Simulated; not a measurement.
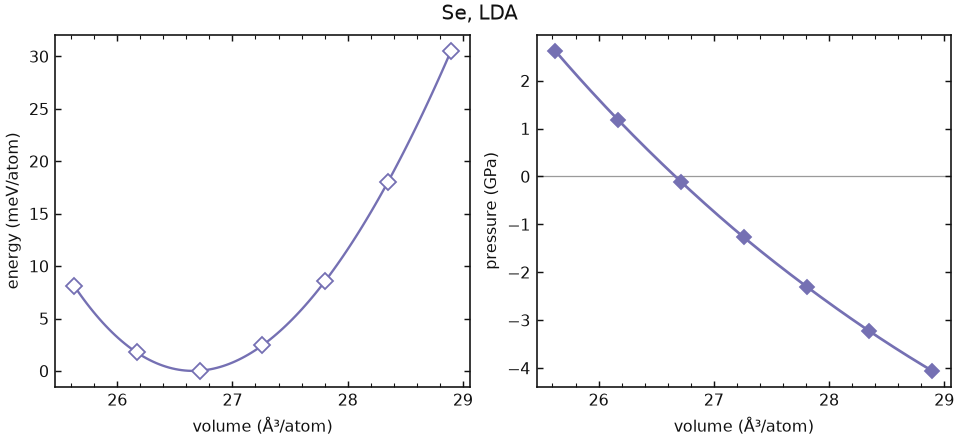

Caption: Energy and pressure against volume for Se, space group P3_121 (No. 152).

A third-order Birch–Murnaghan fit gives V0 = 26.66 Å³/atom, B0 = 60.3 GPa and B′ = 4.4. The energy is 8.13 meV/atom at volume 25.63 Å³/atom and 30.51 meV/atom at 28.90 Å³/atom; the lowest computed point is at volume 26.72 Å³/atom (0.02 meV/atom), and no other minimum shows. The pressure falls from 2.62 GPa at volume 25.63 Å³/atom to −4.06 GPa at 28.90 Å³/atom, and changes sign near 26.67 Å³/atom.

Calculation: all-electron LAPW DFT, no spin polarisation; energies at scaled volumes of the given cell, shape and fractions fixed, counted from the fit's minimum, third-order Birch-Murnaghan fit. Level: LDA.

- k mesh: 7×7×6
- occupations: Fermi–Dirac
- smearing width: 0.05 eV
- potentials: all electron LAPW, scalar relativistic
- program settings: basis error eV/atom 0.002

Cell as given: a = 4.366 Å, b = 4.366 Å, c = 4.954 Å, α = 90.00°, β = 90.00°, γ = 120.00°; 3 atoms.

Caveats: the atomic fractions, and in a volume scan the shape, are frozen while scaling, which makes layered, chain and framework solids too stiff.

Timing: a run of the LDA equation of state behind this (3 atoms in its input) took 3.2 min (wall time) on 2 threads of Arm Neoverse V2. The host was shared, so the time is rough. The program was a development build.
